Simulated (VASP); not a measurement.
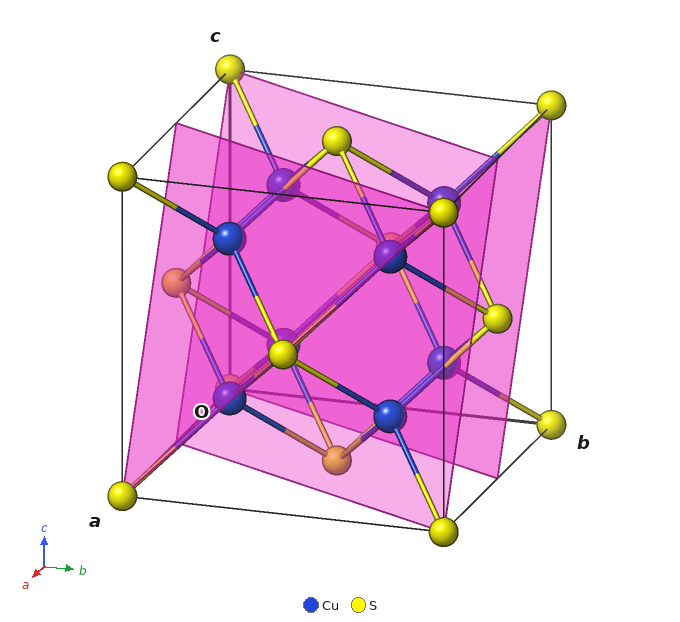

Crystal: Cu2S, a cell listed in the Materials Project, as set up for an electronic-structure calculation. Every member of one family of equally spaced planes, hx + ky + lz = a whole number, that cuts the unit cell is shaded (one member passes through the origin O). Geometry calculated from the standardised cell; symmetry tolerance 0.002 Å.

a = 5.553 Å, b = 5.553 Å, c = 5.553 Å, α = 90.00°, β = 90.00°, γ = 90.00°.

> Which (hkl) family is drawn?

(2 −1 1); the opposite sign names the same planes. The member next to the origin meets the axes a at 1/2, b at −1, c at 1.

> What is the spacing?

d = 2.267 Å.

> Which atoms of the cell lie in these planes (within 0.03 Å)?

4 of the 8 Cu, 2 of the 4 S.

> The space group is Fm-3m, No. 225. How many reflections hkl are equivalent to this one (itself included), and does it occur?

24 reflections are equivalent in the Laue class m-3m. The reflection is systematically absent, by the centring.

Timing: the PBE single point behind this (3 atoms in its input) took 20 s of wall time on one MPI rank of Intel Xeon Platinum 8559C (Emerald Rapids). Command: `mpirun -np 1 vasp_std > vasp.out`. The host was shared with other jobs.
